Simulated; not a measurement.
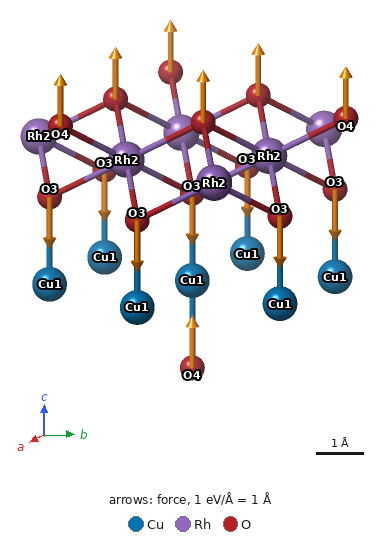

Starting geometry of a crystal of CuRhO2 (set up in R-3m) (coarse preliminary run) with the computed forces as orange arrows. A ball-and-stick model of the atoms within 4.2 Å of the atom that moves most (axes of the conventional cell (3 times the calculation's cell)), seen slightly off an axis. Lengths and directions refer to the drawn axes.

Level of theory: DFT PBE+U+D3(BJ), scalar-relativistic, plane waves, PAW.

Input
```yaml
crystal:
  lattice:
    - [1.5375, 0.8876760389, 5.7216666667]
    - [-1.5375, 0.8876760389, 5.7216666667]
    - [0.0, -1.7753520778, 5.7216666667]
  atoms:
    - { symbol: Cu, position: [0.0, 0.0, 0.0] }
    - { symbol: Rh, position: [0.5, 0.5, 0.5] }
    - { symbol: O, position: [0.111, 0.111, 0.111] }
    - { symbol: O, position: [0.889, 0.889, 0.889] }
basis:
  ecutwfc: 420
kpoints:
  mp_grid: { grid: [6, 6, 6] }
hamiltonian:
  xc: pbe
  dispersion: d3bj
  hubbard: { sites: [{ species: Cu, l: d, u_eff: 4.0 }] }
scf:
  occupations: { method: gaussian, width: 0.1 }
output:
  forces: true
  stress: true
  eigenvalues: true
relax:
  adjacent_minimum: "off"
  f_tol: 0.05
  max_steps: 70
  cell: { stress_tol: 0.5 }
```

Run as
```bash
dft run input.yaml --threads 2 --pin off --max-ram 5120MiB --backend cpu --events-out ev --progress --plain --runs-dir out
```

Is this structure relaxed? If not, where do the atoms go?

It isn't relaxed: the largest force vector, on O atoms, is 1.14 eV/Å. The atoms end up moving mostly along the starting forces (cosine between the two patterns 1.00). The largest moves relative to the cell, 0.053 Å, are those of O3 and O4. O3 goes along −c. Cu and Rh stay in place. The drawn cell changes as follows: a = b 3.075 → 3.073 Å (−0.1 %), c 17.165 → 17.318 Å (+0.9 %); the volume changes by +0.8 %. Among the contacts that change: Cu1–O3 1.905 → 1.869 Å, Rh2–O3 2.016 → 2.045 Å. The space group stays R-3m (No. 166). Over 2 accepted moves (3 points after the start) the energy falls by 15.2 meV per atom. The largest force component goes from 1.1 to 0.0019 eV/Å. Pressure: 4.01 GPa at the start and 0.14 GPa at the end. At 1 point the geometry stayed and the basis and grid were re-selected for the new cell (energy shift of 0.4 meV per atom at most each time). Cost: 5.9 s on 2 threads of AMD EPYC 7R43 64-Core Processor (Zen 3), on a shared host, peak memory 0.45 GiB.
